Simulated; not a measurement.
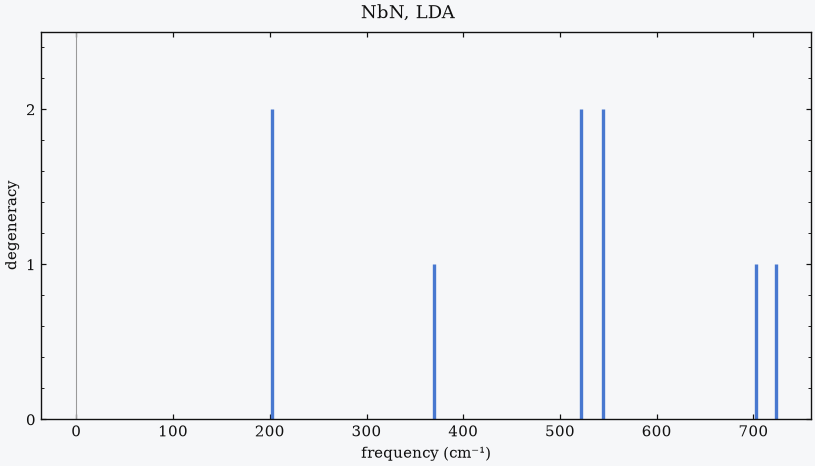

**Figure.** Zone-centre optical phonon frequencies (the three acoustic modes are left out) for NbN, space group P6_3/mmc (No. 194).

No frequency is imaginary, so the structure is stable to these displacements (zone-boundary modes weren't tested here). The highest mode lies at 723.3 cm⁻¹. The optical modes lie at 202.0 (×2), 370.2, 522.0 (×2), 544.2 (×2), 702.9, 723.3 cm⁻¹.

Method: harmonic phonon frequencies at the zone centre with atoms at rest in the given cell, without the long-range term of polar modes, the three translations left out, imaginary frequencies are negative; plane waves with PAW datasets, Γ-centred k mesh. Level: LDA, no spin polarisation.

- wave cutoff: 420 eV
- k mesh: 18×18×8
- occupations: Fermi–Dirac
- smearing width: 0.15 eV
- pressure: 18 GPa
- phonon method: linear response

Structure:
```
Nb N
1.0
     2.89904    0.00000    0.00000
    -1.44952    2.51064    0.00000
     0.00000    0.00000    5.39056
Nb N
2 2
Direct
  0.33333 0.66667 0.25000
  0.66667 0.33333 0.75000
  0.00000 0.00000 0.00000
  0.00000 0.00000 0.50000
```

Keep in mind: metal sensitive to the k mesh.

The LDA phonon run behind this took 8 min (wall time) on one thread of Intel Xeon at 2.5 GHz (Skylake/Cascade Lake), with a peak memory of 1.9 GiB. Launch command: `dft run input.yaml --threads 1 --pin off --max-ram 3072MiB --backend cpu --events-out ev --progress --plain --runs-dir out`. The host was shared, and the program was a development build.
